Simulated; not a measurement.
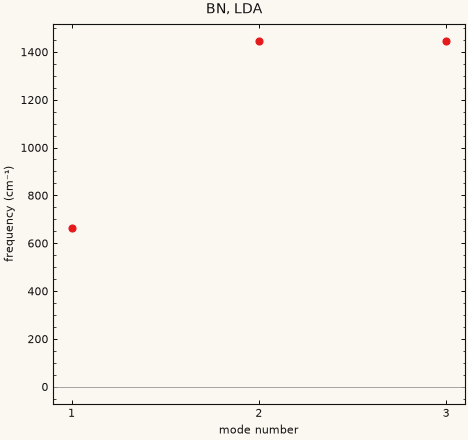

How it was computed, with an electronic-structure code: harmonic phonon frequencies at the zone centre with atoms at rest in the given cell, without the long-range term of polar modes, the three translations left out, imaginary frequencies are negative; plane waves with PAW datasets, Γ-centred k mesh. Level: LDA, no spin polarisation.

```tsv
setting	value
wave cutoff	420 eV
k mesh	12×12×12
occupations	fixed
pressure	16 GPa
phonon method	linear response
```

The given structure:
```xyz
2
Lattice="1.2313 0.7109 2.6762 -1.2313 0.7109 2.6762 0.0000 -1.4218 2.6762" Properties=species:S:1:pos:R:3 pbc="T T T"
B     0.0000    0.0000    8.0390
N     0.0000    0.0000    2.6585
```

Caption: Zone-centre optical phonon frequencies (the three acoustic modes are left out) for BN, space group R3m (No. 160).

No frequency is imaginary, so the structure is stable to these displacements (zone-boundary modes weren't tested here). The highest mode lies at 1444.6 cm⁻¹ (without the field of polar modes). The optical modes lie at 664.7, 1444.6 (×2) cm⁻¹.

Run time: the LDA phonon run behind this took 41 s of wall time on one thread of AMD EPYC 7R43 (Zen 3), with a peak memory of 0.51 GiB. Launch command: `dft run input.yaml --threads 1 --pin off --max-ram 3072MiB --backend cpu --events-out ev --progress --plain --runs-dir out`. The host was shared with other jobs. The program was a development build.
